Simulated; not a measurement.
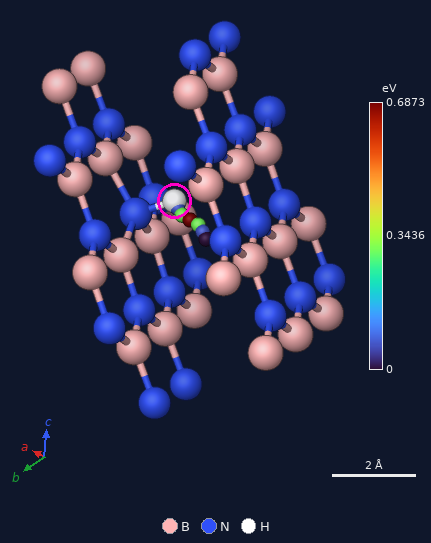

NEB run on a defect cell of composition B12HN12 (cell charge +1) (25 atoms in the cell). Images are numbered from 0 (start) to 6 (end). The start is drawn whole; smaller spheres mark the moving atoms (H) in the later images, joined by lines and coloured by the energy of the image relative to the start. Style: ball-and-stick. Shown: the atoms within 4.9 Å of the middle of the path, from a free direction. The moving atom is ringed, with any periodic copies. Bonds to atoms that aren't drawn are left out.

Theory: DFT PBE+D3(BJ), scalar-relativistic, plane waves, PAW. Settings: plane-wave cutoff 420 eV; k-point mesh 2 × 2 × 2; Gaussian smearing 0.02 eV; 5 movable images; climbing image.

### Describe the path and its energy.

The H atom travels furthest, 1.40 Å from end to end, along [−3 −1 −2], on a straight line. At the highest image its nearest neighbour (N) is 1.40 Å away, against 1.05 Å at the start, and the surrounding atoms stand up to 0.25 Å off the mean of their end positions. Breaking: H–N (1.05 → 2.35 Å). Forming: H–N (2.35 → 1.05 Å). The barrier is about 0.69 eV in both directions, with image 3 at the top; the ends have the same energy. The band converged in 6 iterations. The largest component of the band force went from 2.3 to 0.039 eV/Å. The climbing image converged on the top of the path. Its curvatures weren't checked.

Limits of the set-up: the periodic images lie only 6.6 Å apart, so the values are limited by the cell's size; the cell is charged, on a uniform background, and energies carry no finite-size correction.

Cost: a run of the PBE+D3(BJ) path search behind this (25 atoms in its input) took 77 s (wall time) on 4 threads of Arm Neoverse V2, with a peak memory of 1 GiB. Launch command: `dft run input.yaml --threads 4 --pin off --max-ram 8192MiB --backend cpu --events-out ev --progress --plain --runs-dir out`. The host was shared with other jobs. The program was a development build.
